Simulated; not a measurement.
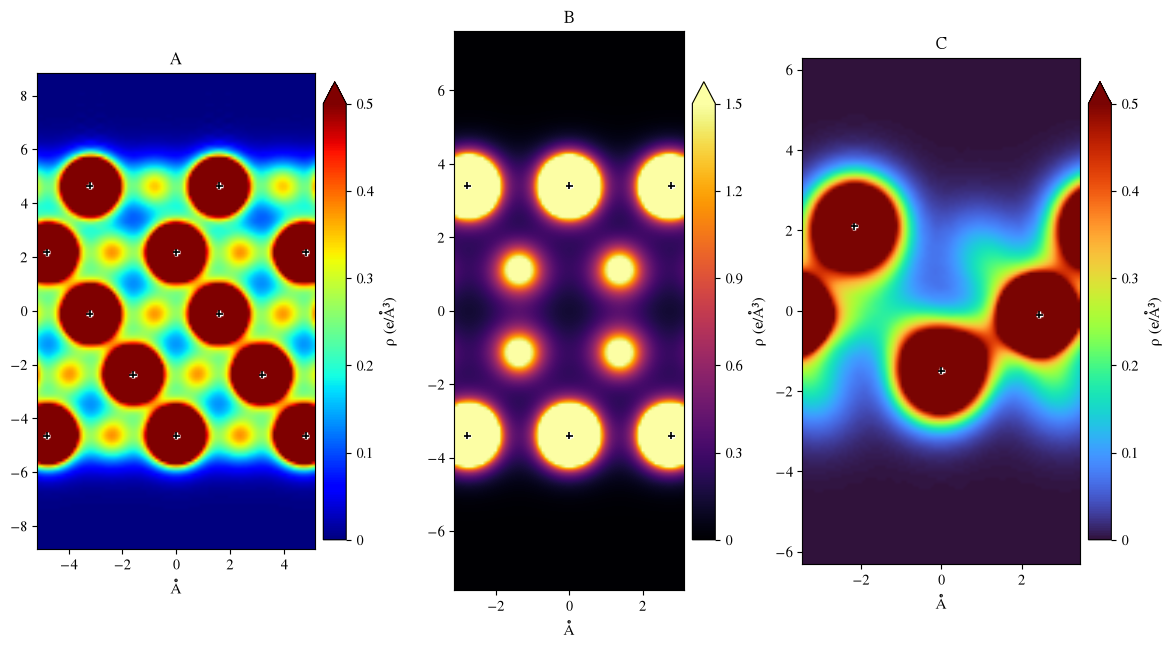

The valence pseudo-density of 3 systems, each on a plane through atoms (crosses mark nuclei in the plane).

All numbers below come from DFT PBE+D3(BJ), scalar-relativistic, plane waves, PAW.

System 1: Pt₄Au (slab), the (110) plane of the calculation cell, a cut from vacuum to vacuum. Computed without spin polarisation.

System 2: Pt (slab), the (100) plane of the calculation cell, a cut from vacuum to vacuum. 

```
Pt
1.0
     2.77794    0.00000    0.00000
    -1.38897    2.40577    0.00000
     0.00000    0.00000   23.80455
Pt
4
Direct
  0.66667 0.33333 0.35707
  0.33333 0.66667 0.45236
  0.00000 0.00000 0.54701
  0.66667 0.33333 0.64338
```

System 3: Te₂W (slab), the (100) plane of the calculation cell, a cut from vacuum to vacuum. Changed on purpose from its base cell (strain along y -0.008, atoms relaxed).

```xyz
6
Lattice="3.4524 0.0000 0.0000 0.0000 6.2141 0.0000 0.0000 0.0000 34.3852" Properties=species:S:1:pos:R:3 pbc="T T T"
Te    1.7262    1.2555   15.0886
Te    0.0000    4.4109   15.6999
W     0.0000    0.6393   17.0884
W     1.7262    2.8574   17.2954
Te    1.7262    5.2999   18.6839
Te    0.0000    2.2412   19.2952
```

Question: Match each panel to its system.

Answer: Panel A is system 1, Pt₄Au: the plane holds Pt and Au. Pt–Pt (2.77 Å): the density is about 0.38 e/Å³ at the midpoint. Panel B is system 2, Pt: the plane holds Pt. Pt–Pt (2.78 Å): ρ is about 0.38 e/Å³ halfway. Panel C is system 3, Te₂W: the plane holds Te and W. Te–W (2.81 Å): ρ at the midpoint is about 0.43 e/Å³.

Timing: 3 timed runs behind this (PBE+D3(BJ) relaxation; inputs of 4 to 6 atoms) took 54 to 62 s of wall time each, on 1 to 2 threads of various AMD EPYC, Arm Neoverse and Intel Xeon processors. Launch command of the longest: `dft run input.yaml --threads 1 --pin off --max-ram 2560MiB --backend cpu --events-out ev --progress --plain --runs-dir out`. The hosts were shared, and the program was a development build.
